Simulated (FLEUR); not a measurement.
System: Ni$_{3}$Si, space group Pm-3m (No. 221), 4 atoms in the cell.

```xyz
4
Lattice="3.5420 0.0000 0.0000 0.0000 3.5420 0.0000 0.0000 0.0000 3.5420" Properties=species:S:1:pos:R:3 pbc="T T T"
Ni    1.7710    1.7710    0.0000
Ni    1.7710    0.0000    1.7710
Ni    0.0000    1.7710    1.7710
Si    0.0000    0.0000    0.0000
```

Method: r2SCAN, all-electron, collinear spin, ferromagnetic start that ends with little or no moment, no spin-orbit coupling, 8×8×8 k mesh, Fermi-Dirac smearing of 0.05 eV (FLEUR).

Predict the main features of the band structure. The path is Γ–X–M–Γ–R–X|M–R.

A metal: 2 spin-up and 3 spin-down bands cross the Fermi level along this path. Bands cross the Fermi level on every line of the path. At M the nearest levels lie 0.85 eV below and 0.53 eV above the Fermi level.

The meta-GGA is that of a development version, with a GGA for the radial functions and cores and without core tails. Bands are joined in order of energy, so crossings between the computed points show as kinks or gaps.

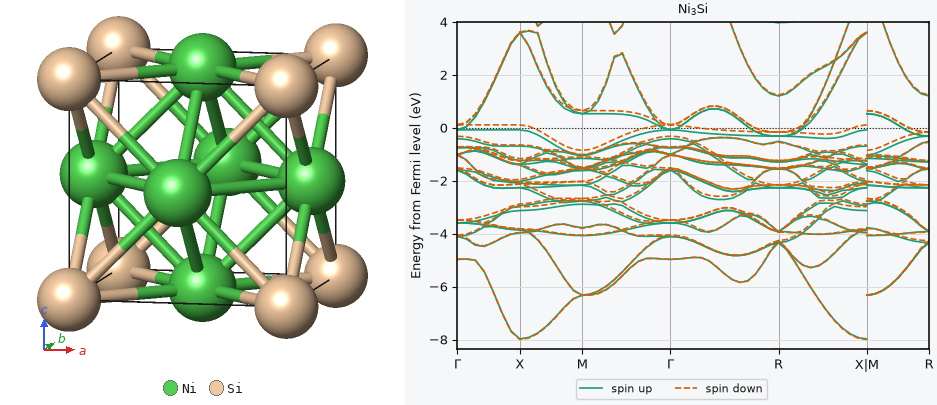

Band structure, beside the structure. Energies are counted from the Fermi level.

Run time: the r2SCAN band structure behind this (4 atoms in its input) took 3.8 min of wall time on one thread of Intel Xeon 6975P-C (Granite Rapids). Launch command: `inpgen -f crystal.txt -profile fastHighL; fleur_MPI; fleur_MPI (bands)`. The host was shared, so the time is rough.
